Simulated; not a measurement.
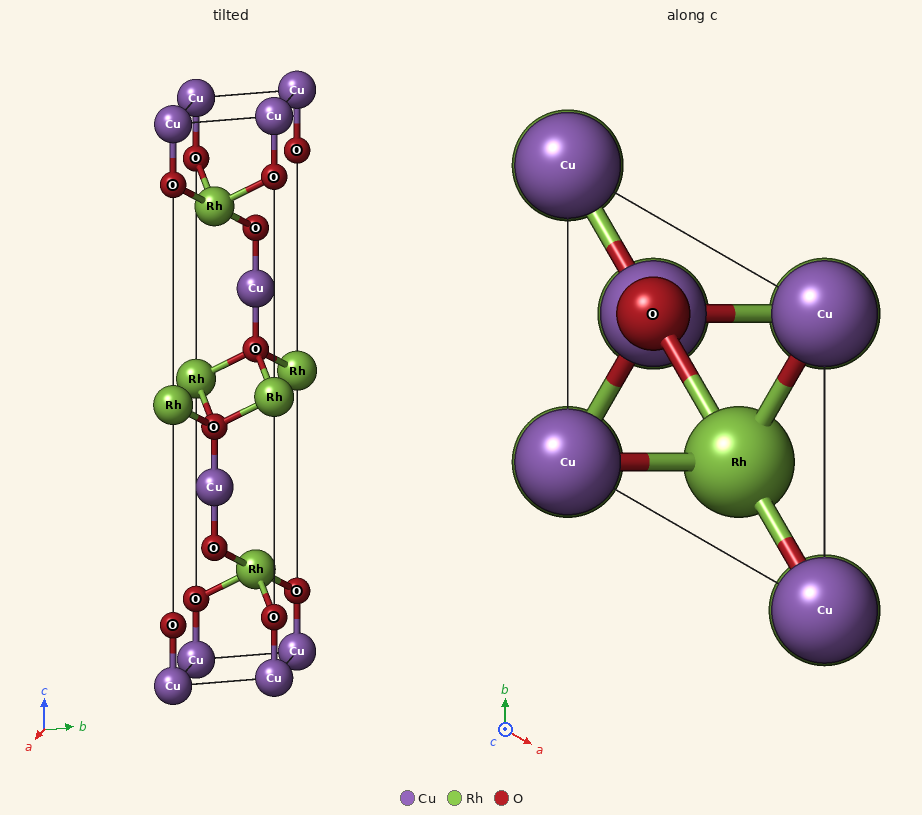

A ball-and-stick rendering, viewed slightly off an axis and along the c axis. Lines trace the edges of the conventional unit cell. Cell: a = 3.12 Å, b = 3.12 Å, c = 17.12 Å, α = 90.00°, β = 90.00°, γ = 120.00°.

The cell started as a structure as deposited in the Crystallography Open Database. Earlier steps of the study may have refined or changed the cell and positions. It was run through an electronic-structure code as a DFT input.

**Describe the arrangement of the atoms.**

The material is CuRhO₂. Space group: R-3m (No. 166). Lattice: rhombohedral (trigonal R). The structure is of the kind named delafossite (3R) type. The cell comprises 3 formula units: 3 Cu, 3 Rh, 6 O. The Cu atoms are each bonded to two O in a linear arrangement at about 1.8 Å. About every Rh there are six O in a distorted octahedral arrangement at about 2.1 Å. The O atoms are each bonded to three Rh and one Cu in a distorted tetrahedral arrangement (about 2.1 Å to Rh, 1.8 Å to Cu). Some metal-metal contacts may not be counted. The bonds build a three-dimensional framework.

Results below were computed with DFT PBE, scalar-relativistic, plane waves, PAW; the settings were a cutoff energy of 420 eV, k-points about 0.20 Å⁻¹ apart, Gaussian smearing of 0.02 eV, no spin polarisation.

**Is it conducting or gapped at this level?**

A semiconductor at this level, with a gap of 0.68 eV, indirect.

**How charged are the atoms, by the Bader scheme?**

Cu +0.58 e; Rh +1.27 e; O -0.92 e.

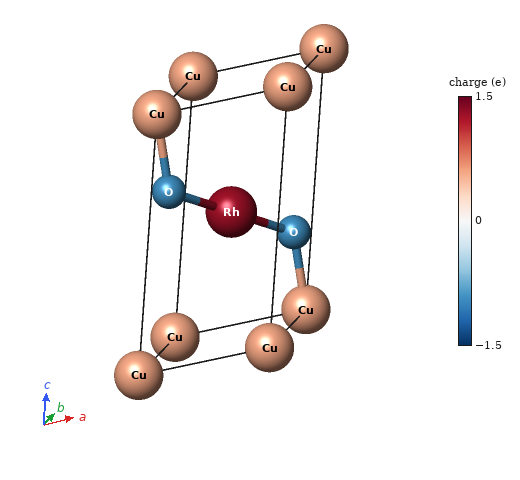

The atoms coloured by those charges. The run's cell of 4 atoms is drawn in a reduced setting, so axes and origin can differ from the first picture.

**Is this an equilibrium geometry for the method given?**

Yes. All forces vanish to within 0.01 eV/Å. The pressure is 0.0 GPa, close to zero.

Time and hardware: the PBE single point behind this (4 atoms in its input) took 71 s (wall time) on one thread of Intel Xeon Platinum 8559C (Emerald Rapids). Command: `dft run input.yaml --threads 1 --pin off --max-ram 2560MiB --backend cpu --events-out ev --progress --plain --runs-dir out`. The host was shared, so the time is rough. The program was a development build.
